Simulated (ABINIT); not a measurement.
Run report: SiO2, single-point calculation (part 1 of 3)

SiO2 (Ama2, 12 atoms in the cell), computed with Kohn-Sham DFT of a periodic cell, BLYP, JTH PAW PBE v2.0, no spin polarisation (ABINIT 10.8.3).

The structure derives from a Materials Project entry.

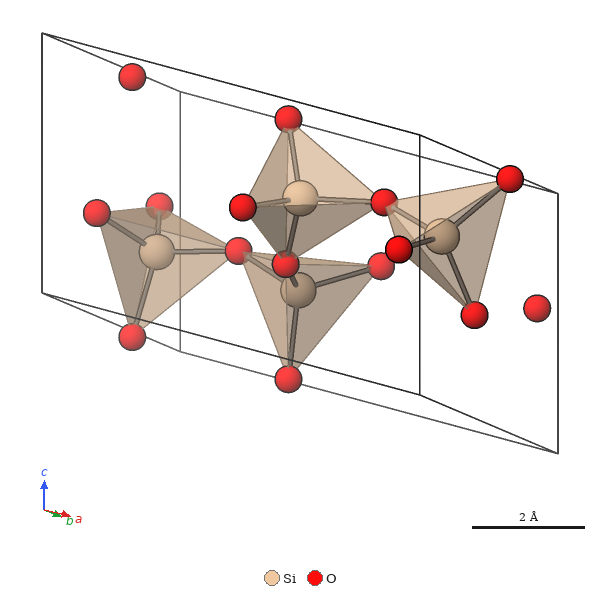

**Figure 1.** The structure as given in the input (polyhedral view of the cell of the calculation, seen at an oblique angle; polyhedra are completed across the faces of the cell). An atom can appear more than once, as a periodic image.

Results in brief

- outcome: converged
- space group (tolerance 0.01 Å): Ama2 (40)
- electrons treated: 64
- free energy: −3966.7708 eV
- Fermi energy: 3.344 eV
- gap on the k-point mesh: 5.79 eV
- pressure: 4.64 GPa
- largest force (length of the vector): 0.237 eV/Å
- hardware: 4 threads of Arm Neoverse V2, 24 GiB of memory available, shared host
- wall time: 80 s (CPU time 5.3 min)
- peak memory: 0.6 GiB

Input file
```
pp_dirpath "./"
pseudos "Si.GGA_PBE-JTH.xml, O.GGA_PBE-JTH.xml"

acell 3*1.0
rprim
    15.6413765738     0.0000000000     0.0000000000
     0.0000000000     8.3229925236     4.6884396209
     0.0000000000    -8.3229925236     4.6884396209
ntypat 2
znucl 14 8
natom 12
typat 1 1 1 1 2 2 2 2 2 2 2 2
xred
     0.0626709400     0.6597634300     0.3313265200
     0.5626709400     0.3313265200     0.6597634300
     0.4373290600     0.6597634300     0.3313265200
     0.9373290600     0.3313265200     0.6597634300
     0.9566802700     0.9680721200     0.5346744700
     0.5000000000     0.3965832200     0.3965832200
     0.0433197300     0.5346744700     0.9680721200
     0.7500000000     0.4263874800     0.7387680100
     0.4566802700     0.5346744700     0.9680721200
     0.2500000000     0.7387680100     0.4263874800
     0.5433197300     0.9680721200     0.5346744700
     0.0000000000     0.3965832200     0.3965832200
chkprim 0
chksymtnons 0
tolsym 1.0e-6

ecut 23.0
pawecutdg 23.7
pawxcdev 0
pawovlp 30

kptopt 1
ngkpt 3 4 4
nshiftk 1
shiftk 0.0 0.0 0.0

ixc -106131

nband 40
occopt 6
tsmear 0.1 eV

nstep 100
tolvrs 1.0e-9

iomode 3
prtwf 0
prtden 0
prteig 0
prtebands 0
prtvol 2
```

Launched with:
```bash
mpirun --bind-to none -np 4 abinit run.abi > log 2>&1
```

Log
```
.Version 10.8.3 of ABINIT
 Symmetries : space group Am a 2 (# 40); Bravais oC (1-face-center ortho.)
================================================================================
 Values of the parameters that define the memory need of the present run
     intxc =       0    ionmov =       0      iscf =      17    lmnmax =       8
     lnmax =       4     mgfft =      72  mpssoang =       2    mqgrid =    3428
     natom =      12  nloc_mem =       2    nspden =       1   nspinor =       1
    nsppol =       1      nsym =       4    n1xccc =       1    ntypat =       2
    occopt =       6   xclevel =       2
       mpw =        6440          nfft =      145800          nkpt =          14
Pmy_natom=         3
 PAW method is used; the additional fine FFT grid is defined by:
   mgfftf=        72    nfftf =    145800
================================================================================
================================================================================

--------------------------------------------------------------------------------
------------- Echo of variables that govern the present computation ------------
--------------------------------------------------------------------------------
 -outvars: echo values of preprocessed input variables --------
            acell      1.0000000000E+00  1.0000000000E+00  1.0000000000E+00 Bohr
              amu      2.80855000E+01  1.59994000E+01
          chkprim           0
      chksymtnons           0
             ecut      2.30000000E+01 Hartree
              ixc     -106131
         kptrlatt        3    0    0      0    4    0      0    0    4
          kptrlen      3.75075170E+01
            natom          12
            nband          40
            ngfft          72      45      45
          ngfftdg          72      45      45
             nkpt          14
            nstep         100
             nsym           4
           ntypat           2
           occopt           6
        pawecutdg      2.37000000E+01 Hartree
          pawovlp      3.0000000000E+01
         pawxcdev           0
           prtden           0
        prtebands           0
           prteig           0
           prtvol           2
            prtwf           0
            rprim      1.5641376574E+01  0.0000000000E+00  0.0000000000E+00
                       0.0000000000E+00  8.3229925236E+00  4.6884396209E+00
                       0.0000000000E+00 -8.3229925236E+00  4.6884396209E+00
          spgroup          40
           tolsym      1.00000000E-06
           tolvrs      1.00000000E-09
           tsmear      3.67493222E-03 Hartree
            typat      1  1  1  1  2  2  2  2  2  2  2  2
           useylm           1
           xangst      5.1873113217E-01  1.4465471525E+00  2.4589094291E+00
                       4.6572611444E+00 -1.4465471525E+00  2.4589094291E+00
                       3.6197988800E+00  1.4465471525E+00  2.4589094291E+00
                       7.7583288922E+00 -1.4465471525E+00  2.4589094291E+00
                       7.9185000189E+00  1.9088297247E+00  3.7283374327E+00
                       4.1385300122E+00  1.5002124855E-18  1.9678581527E+00
                       3.5856000545E-01 -1.9088297247E+00  3.7283374327E+00
                       6.2077950183E+00 -1.3758294284E+00  2.8907687145E+00
                       3.7799700067E+00 -1.9088297247E+00  3.7283374327E+00
                       2.0692650061E+00  1.3758294284E+00  2.8907687145E+00
                       4.4970900176E+00  1.9088297247E+00  3.7283374327E+00
                       0.0000000000E+00  1.5002124855E-18  1.9678581527E+00
            xcart      9.8025977277E-01  2.7335779464E+00  4.6466653895E+00
                       8.8009480597E+00 -2.7335779464E+00  4.6466653895E+00
                       6.8404285141E+00  2.7335779464E+00  4.6466653895E+00
                       1.4661116801E+01 -2.7335779464E+00  4.6466653895E+00
                       1.4963796364E+01  3.6071654007E+00  7.0455366527E+00
                       7.8206882869E+00  2.8349907282E-18  3.7187129633E+00
                       6.7758021001E-01 -3.6071654007E+00  7.0455366527E+00
                       1.1731032430E+01 -2.5999408157E+00  5.4627611638E+00
                       7.1431080769E+00 -3.6071654007E+00  7.0455366527E+00
                       3.9103441435E+00  2.5999408157E+00  5.4627611638E+00
                       8.4982684969E+00  3.6071654007E+00  7.0455366527E+00
                       0.0000000000E+00  2.8349907282E-18  3.7187129633E+00
             xred      6.2670940000E-02  6.5976343000E-01  3.3132652000E-01
                       5.6267094000E-01  3.3132652000E-01  6.5976343000E-01
                       4.3732906000E-01  6.5976343000E-01  3.3132652000E-01
                       9.3732906000E-01  3.3132652000E-01  6.5976343000E-01
                       9.5668027000E-01  9.6807212000E-01  5.3467447000E-01
                       5.0000000000E-01  3.9658322000E-01  3.9658322000E-01
                       4.3319730000E-02  5.3467447000E-01  9.6807212000E-01
                       7.5000000000E-01  4.2638748000E-01  7.3876801000E-01
                       4.5668027000E-01  5.3467447000E-01  9.6807212000E-01
                       2.5000000000E-01  7.3876801000E-01  4.2638748000E-01
                       5.4331973000E-01  9.6807212000E-01  5.3467447000E-01
                       0.0000000000E+00  3.9658322000E-01  3.9658322000E-01
            znucl       14.00000    8.00000

================================================================================

 chkinp: Checking input parameters for consistency.

================================================================================
== DATASET  1 ==================================================================

--- !DatasetInfo
iteration_state: {dtset: 1, }
dimensions: {natom: 12, nkpt: 14, mband: 40, nsppol: 1, nspinor: 1, nspden: 1, mpw: 6440, }
cutoff_energies: {ecut:  23.0, pawecutdg:  23.7, }
electrons: {nelect:   6.40000000E+01, charge:   0.00000000E+00, occopt:   6.00000000E+00, tsmear:   3.67493222E-03, }
meta: {optdriver: 0, ionmov: 0, optcell: 0, iscf: 17, paral_kgb: 0, }
...

 Real(R)+Recip(G) space primitive vectors, cartesian coordinates (Bohr,Bohr^-1):
 R(1)= 15.6413766  0.0000000  0.0000000  G(1)=  0.0639330  0.0000000  0.0000000
 R(2)=  0.0000000  8.3229925  4.6884396  G(2)=  0.0000000  0.0600745  0.1066453
 R(3)=  0.0000000 -8.3229925  4.6884396  G(3)=  0.0000000 -0.0600745  0.1066453
 Unit cell volume ucvol=  1.2207108E+03 bohr^3
 Angles (23,13,12)=  1.21213854E+02  9.00000000E+01  9.00000000E+01 degrees

 Coarse grid specifications (used for wave-functions):

 getcut: wavevector=  0.0000  0.0000  0.0000  ngfft=  72  45  45
         ecut(hartree)=     23.000   => boxcut(ratio)=   2.13220

 Fine grid specifications (used for densities):

 getcut: wavevector=  0.0000  0.0000  0.0000  ngfft=  72  45  45
         ecut(hartree)=     23.700   => boxcut(ratio)=   2.10048

--- Pseudopotential description ------------------------------------------------
- pspini: atom type   1  psp file is ./Si.GGA_PBE-JTH.xml
 Pseudopotential format is: paw10
 basis_size (lnmax)=  4 (lmn_size=  8), orbitals=   0   0   1   1
 Spheres core radius: rc_sph= 1.90944987
 Shapefunction is BESSEL type: shapef(r,l)=aa(1,l)*jl(q(1,l)*r)+aa(2,l)*jl(q(2,l)*r)
 Radius for shape functions =  1.60149249
 Compensation charge density is not taken into account in XC energy/potential

- pspini: atom type   2  psp file is ./O.GGA_PBE-JTH.xml
 Pseudopotential format is: paw10
 basis_size (lnmax)=  4 (lmn_size=  8), orbitals=   0   0   1   1
 Spheres core radius: rc_sph= 1.41465230
 Shapefunction is SIN type: shapef(r)=[sin(pi*r/rshp)/(pi*r/rshp)]**2
 Radius for shape functions =  1.20231231
 Compensation charge density is not taken into account in XC energy/potential

   3.56251670E+03                                ecore*ucvol(ha*bohr**3)
--------------------------------------------------------------------------------

================================================================================

--- !BeginCycle
iteration_state: {dtset: 1, }
solver: {iscf: 17, nstep: 100, nline: 4, wfoptalg: 10, }
tolerances: {tolvrs: 1.00E-09, }
...

     iter   Etot(hartree)      deltaE(h)  residm     nres2
 ETOT  1  -146.22469546216    -1.462E+02 5.037E-02 9.214E+01
 ETOT  2  -145.86040007889     3.643E-01 1.443E-02 3.136E+01
 ETOT  3  -145.77733590519     8.306E-02 2.456E-03 1.798E+00
 ETOT  4  -145.77516207909     2.174E-03 1.604E-03 4.188E-02
 ETOT  5  -145.77588151415    -7.194E-04 1.238E-03 8.981E-03
 ETOT  6  -145.77602705024    -1.455E-04 2.761E-04 1.843E-03
 ETOT  7  -145.77610182743    -7.478E-05 1.230E-04 3.969E-04
 ETOT  8  -145.77612335363    -2.153E-05 1.285E-04 1.117E-04
 ETOT  9  -145.77613173475    -8.381E-06 5.940E-05 4.125E-06
 ETOT 10  -145.77613494176    -3.207E-06 7.292E-05 7.610E-06
 ETOT 11  -145.77613613324    -1.191E-06 3.340E-05 5.413E-07
 ETOT 12  -145.77613661328    -4.800E-07 3.916E-05 4.214E-07
 ETOT 13  -145.77613680402    -1.907E-07 3.481E-05 2.346E-08
 ETOT 14  -145.77613688384    -7.982E-08 2.694E-05 1.424E-08
 ETOT 15  -145.77613691694    -3.310E-08 4.537E-05 1.932E-08
 ETOT 16  -145.77613693106    -1.412E-08 3.217E-05 5.699E-09
 ETOT 17  -145.77613693714    -6.075E-09 5.395E-05 7.521E-09
 ETOT 18  -145.77613693989    -2.756E-09 3.615E-05 2.694E-08
 ETOT 19  -145.77613694091    -1.016E-09 5.763E-05 7.643E-10

 At SCF step   19       nres2   =  7.64E-10 < tolvrs=  1.00E-09 =>converged.

 Cartesian components of stress tensor (hartree/bohr^3)
  sigma(1 1)= -1.57283231E-04  sigma(3 2)=  0.00000000E+00
  sigma(2 2)= -1.54849067E-04  sigma(3 1)=  0.00000000E+00
  sigma(3 3)= -1.60693033E-04  sigma(2 1)=  0.00000000E+00

--- !ResultsGS
iteration_state: {dtset: 1, }
comment   : Summary of ground state results
lattice_vectors:
- [ 15.6413766,   0.0000000,   0.0000000, ]
- [  0.0000000,   8.3229925,   4.6884396, ]
- [  0.0000000,  -8.3229925,   4.6884396, ]
lattice_lengths: [  15.64138,    9.55268,    9.55268, ]
lattice_angles: [121.214,  90.000,  90.000, ] # degrees, (23, 13, 12)
lattice_volume:   1.2207108E+03
convergence: {deltae: -1.016E-09, res2:  7.643E-10, residm:  5.763E-05, diffor: null, }
etotal    :  -1.45776137E+02
entropy   :   0.00000000E+00
fermie    :   1.22881441E-01
cartesian_stress_tensor: # hartree/bohr^3
- [ -1.57283231E-04,   0.00000000E+00,   0.00000000E+00, ]
- [  0.00000000E+00,  -1.54849067E-04,   0.00000000E+00, ]
- [  0.00000000E+00,   0.00000000E+00,  -1.60693033E-04, ]
pressure_GPa:   4.6370E+00
xred      :
- [  6.2671E-02,   6.5976E-01,   3.3133E-01, Si]
- [  5.6267E-01,   3.3133E-01,   6.5976E-01, Si]
- [  4.3733E-01,   6.5976E-01,   3.3133E-01, Si]
- [  9.3733E-01,   3.3133E-01,   6.5976E-01, Si]
- [  9.5668E-01,   9.6807E-01,   5.3467E-01,  O]
- [  5.0000E-01,   3.9658E-01,   3.9658E-01,  O]
- [  4.3320E-02,   5.3467E-01,   9.6807E-01,  O]
- [  7.5000E-01,   4.2639E-01,   7.3877E-01,  O]
- [  4.5668E-01,   5.3467E-01,   9.6807E-01,  O]
- [  2.5000E-01,   7.3877E-01,   4.2639E-01,  O]
- [  5.4332E-01,   9.6807E-01,   5.3467E-01,  O]
- [  0.0000E+00,   3.9658E-01,   3.9658E-01,  O]
cartesian_forces: # hartree/bohr
- [  2.90458279E-04,   2.22062555E-04,   9.49733187E-05, ]
- [  2.90458279E-04,  -2.22062555E-04,   9.49733187E-05, ]
- [ -2.90458279E-04,   2.22062555E-04,   9.49733187E-05, ]
- [ -2.90458279E-04,  -2.22062555E-04,   9.49733187E-05, ]
- [ -2.92574554E-03,  -2.74649432E-03,   1.25363309E-04, ]
- [ -3.69851077E-31,  -2.47666617E-19,  -4.60696138E-03, ]
- [  2.92574554E-03,   2.74649432E-03,   1.25363309E-04, ]
- [  3.36228252E-32,   1.66417024E-04,   4.16628813E-03, ]
- [ -2.92574554E-03,   2.74649432E-03,   1.25363309E-04, ]
- [  2.35359776E-31,  -1.66417024E-04,   4.16628813E-03, ]
- [  2.92574554E-03,  -2.74649432E-03,   1.25363309E-04, ]
- [ -3.69851077E-31,  -3.08261825E-20,  -4.60696138E-03, ]
force_length_stats: {min:   3.77753519E-04, max:   4.60696138E-03, mean:   2.92695955E-03, }
...

 Integrated electronic density in atomic spheres:
```
